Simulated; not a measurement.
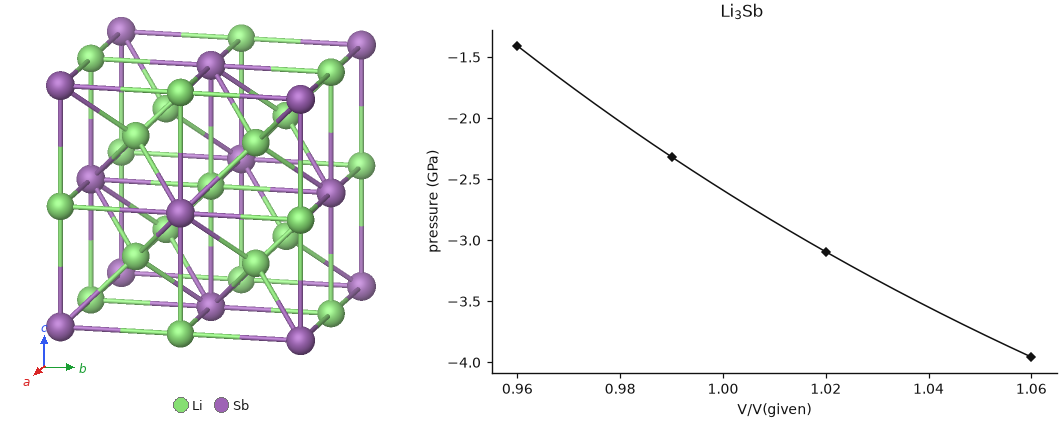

The plot gives the computed pressure against V/V(given) for Li₃Sb, space group Fm-3m (No. 225). The conventional cell is drawn beside the plot.

Cell as given: a = 4.638 Å, b = 4.638 Å, c = 4.638 Å, α = 60.00°, β = 60.00°, γ = 60.00°; 4 atoms.

Computed with an electronic-structure code: periodic Kohn-Sham DFT of a crystal at fixed atoms, scaled to the stated factor times the given cell; pressure positive in compression. Level: LDA.

method all-electron PAW; relativity scalar; k mesh 11×11×11; occupations Fermi–Dirac; smearing width 0.08 eV; nucleus Gaussian.

V(given) is 17.64 Å³/atom.

### How does the pressure vary with V/V(given)?

It falls from −1.408 GPa at V/V(given) 0.96 to −3.956 GPa at 1.06.

Keep in mind: no spin-orbit coupling on heavy atoms; the volumes run don't bracket the minimum of the energy, so any equilibrium value is extrapolated.

Run times: 4 timed runs behind this (inputs of 4 atoms) took 5.6 to 6.3 s of wall time each, on one thread of Arm Neoverse V1. The hosts were shared with other jobs. The program was a development build.
